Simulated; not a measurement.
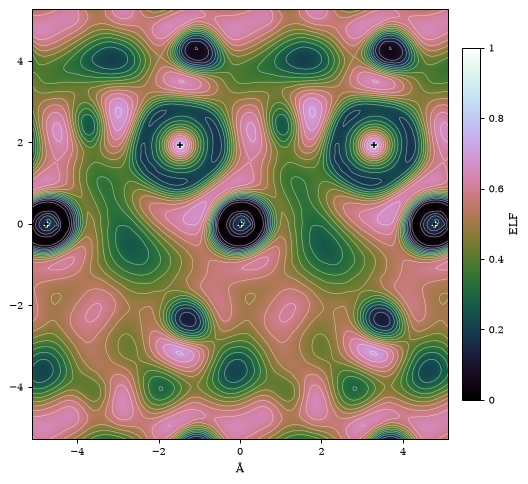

The ELF on a plane through atoms (crosses mark nuclei in the plane).

Theory: DFT PBEsol, scalar-relativistic, plane waves, PAW.

Candidates:
A. Sn16NO15 (cell with a defect), a = 7.61 Å, b = 7.61 Å, c = 9.49 Å, α = 90.00°, β = 90.00°, γ = 90.00°. Computed without spin polarisation.
B. SnO, a = 3.80 Å, b = 3.80 Å, c = 9.49 Å, α = 90.00°, β = 90.00°, γ = 90.00°. Space group Cmce.
C. Al3Ni, a = 6.59 Å, b = 7.32 Å, c = 4.76 Å, α = 90.00°, β = 90.00°, γ = 90.00°. Space group Pnma; a cell that goes back to a database of computed crystals (as listed there, or changed since), not necessarily the ambient phase; computed without spin polarisation.

> Which system is this?

Candidate C: Al3Ni on the (110) plane of the conventional cell, which holds Al and Ni. Al–Ni (2.43 Å): the ELF peaks at about 0.65 between the atoms.

Time and hardware: 3 timed runs behind this (inputs of 8 to 32 atoms) needed 2.3 to 6.7 min of wall time each, on 2 to 4 threads of various AMD EPYC and Intel Xeon processors. The hosts were shared, and the program was a development build.
